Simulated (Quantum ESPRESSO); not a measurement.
**Energy of Ag along an even scaling of the cell**

System: Ag (1 atom in the cell).
Method: Kohn-Sham DFT of a periodic cell, PBEsol, GBRV 1.5 PBEsol, no spin polarisation (Quantum ESPRESSO 7.5).

The 7 runs differ only in the geometry, by an even scaling of the cell at fixed fractional positions. The structure derives from an entry of the Crystallography Open Database.

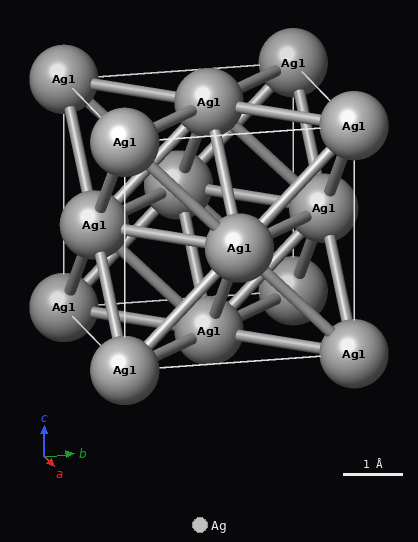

Figure 1. The structure of run 4 (ball-and-stick view of the cell 4 times as large as that of the calculation, set on its symmetry axes, seen slightly off an axis; atoms are numbered from 1 in the order of the input). An atom can appear more than once, as a periodic image.

### Input file of run 4
```
&CONTROL
  calculation = 'scf'
  prefix = 'pwscf'
  outdir = './tmp'
  pseudo_dir = './pseudo'
  tprnfor = .true.
  tstress = .true.
  disk_io = 'low'
/
&SYSTEM
  ibrav = 0
  nat = 1
  ntyp = 1
  ecutwfc = 56
  ecutrho = 448
  nbnd = 16
  occupations = 'smearing'
  smearing = 'fd'
  degauss = 0.00367493
/
&ELECTRONS
  conv_thr = 2d-10
  electron_maxstep = 120
  mixing_beta = 0.5
/
ATOMIC_SPECIES
Ag   107.8682 ag_pbesol_v1.4.uspp.F.UPF
CELL_PARAMETERS angstrom
   0.0000000000    2.0427500000    2.0427500000
   2.0427500000    0.0000000000    2.0427500000
   2.0427500000    2.0427500000    0.0000000000
ATOMIC_POSITIONS crystal
Ag     0.0000000000    0.0000000000    0.0000000000
K_POINTS automatic
11 11 11 0 0 0
```

### File pp_density.in of run 4
```
&INPUTPP
  prefix = 'pwscf'
  outdir = './tmp'
  filplot = 'density.dat'
  plot_num = 0
/
&PLOT
  nfile = 1
  filepp(1) = 'density.dat'
  iflag = 3
  output_format = 6
  fileout = 'density.cube'
/
```

### File pp_potential.in of run 4
```
&INPUTPP
  prefix = 'pwscf'
  outdir = './tmp'
  filplot = 'potential.dat'
  plot_num = 11
/
&PLOT
  nfile = 1
  filepp(1) = 'potential.dat'
  iflag = 3
  output_format = 6
  fileout = 'potential.cube'
/
```

Command:
```bash
OMP_NUM_THREADS=1 mpirun -n 2 pw.x -nk 2 -in pw.in > pw.out
OMP_NUM_THREADS=1 mpirun -n 1 pp.x -in pp_density.in > pp_density.out
OMP_NUM_THREADS=1 mpirun -n 1 pp.x -in pp_potential.in > pp_potential.out
```

Lattice vectors (Å) and fractional positions of run 4:
```
   0.000000    2.042750    2.042750
   2.042750    0.000000    2.042750
   2.042750    2.042750    0.000000
Ag  0.000000  0.000000  0.000000
```

Run 3 has the same physical settings and fractional positions; its lattice vectors (Å) are:
```
   0.000000    2.029040    2.029040
   2.029040    0.000000    2.029040
   2.029040    2.029040    0.000000
```

### Results, with one run withheld

```tsv
run	volume per atom (Å³)	free energy per atom, from the lowest run given (meV)	pressure (GPa)
1	16.025	7.67	4.55
2	16.366	0.00	1.59
3	16.707	?	?
4	17.048	1.63	−3.22
5	17.389	9.46	−5.15
6	17.730	21.04	−6.81
7	18.071	36.04	−8.24
```

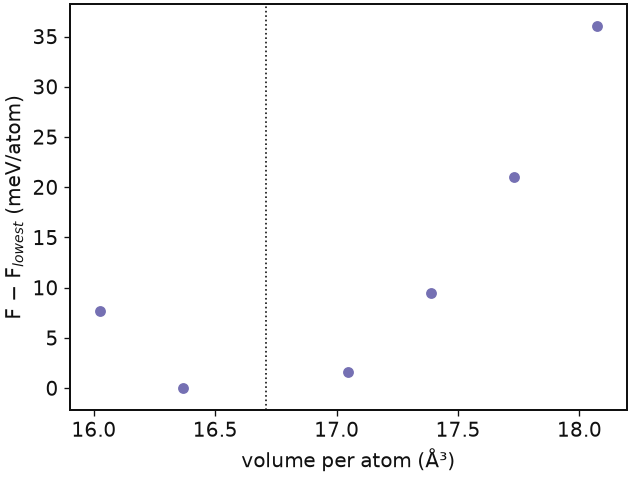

Figure 2. Free energy per atom of the runs given; the dotted line marks run 3.

What should run 3 give?

A cubic polynomial in V^(−2/3) (the Birch–Murnaghan form), fitted to the 6 runs given, misses them by at most 0.03 meV per atom. With x = V^(−2/3) − 0.15078 Å⁻², it reads F = 2.1797 − 3041.9 x + 5.6765e+05 x² + 3.8234e+06 x³ (meV per atom). At run 3 it gives −1.74 meV per atom, and the run itself gives −1.74. The slope of the fit gives a pressure −dF/dV of −0.44 GPa there, and the run prints −0.99 GPa. The two needn't agree exactly: the fit is approximate, and the printed stress carries an error of its own. The fit has its minimum at 16.646 Å³ per atom, where V d²F/dV² gives 120 GPa: the bulk modulus at this level, since symmetry fixes the shape and the positions.

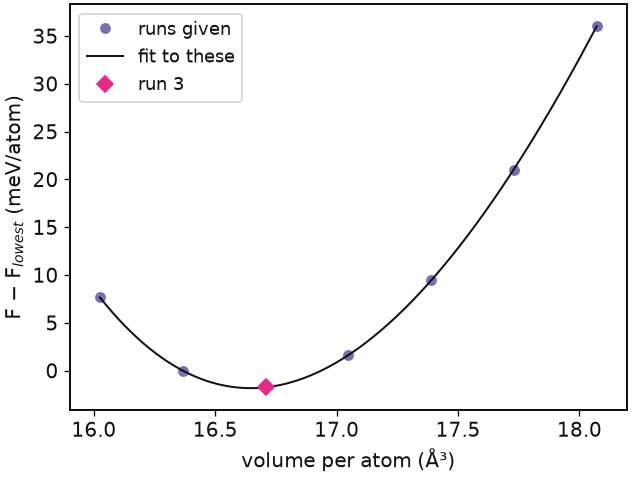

Figure 3. The fit and the withheld run.

### Some lines of the output (run 3)
```
[...]
     unit-cell volume          =     112.7453 (a.u.)^3
     number of k points=    56  Fermi-Dirac smearing, width (Ry)=  0.0037
     total energy              =    -295.13508575 Ry
     total energy              =    -295.51106143 Ry
     total energy              =    -295.55272961 Ry
     total energy              =    -295.55307712 Ry
     total energy              =    -295.55311639 Ry
     total energy              =    -295.55311645 Ry
     total energy              =    -295.55311650 Ry
     the Fermi energy is    17.8398 ev
!    total energy              =    -295.55311650 Ry
     The total energy is F=E-TS. E is the sum of the following terms:
     Computing stress (Cartesian axis) and pressure
          total   stress  (Ry/bohr**3)                   (kbar)     P=       -9.89
```

Time and hardware: 7 timed runs behind this (PBEsol single point) took 4.9 to 7.7 s of wall time each (median 6.4 s), on 2 MPI ranks of Arm Neoverse V1 or Arm Neoverse V2. The hosts were shared, so the times are rough.
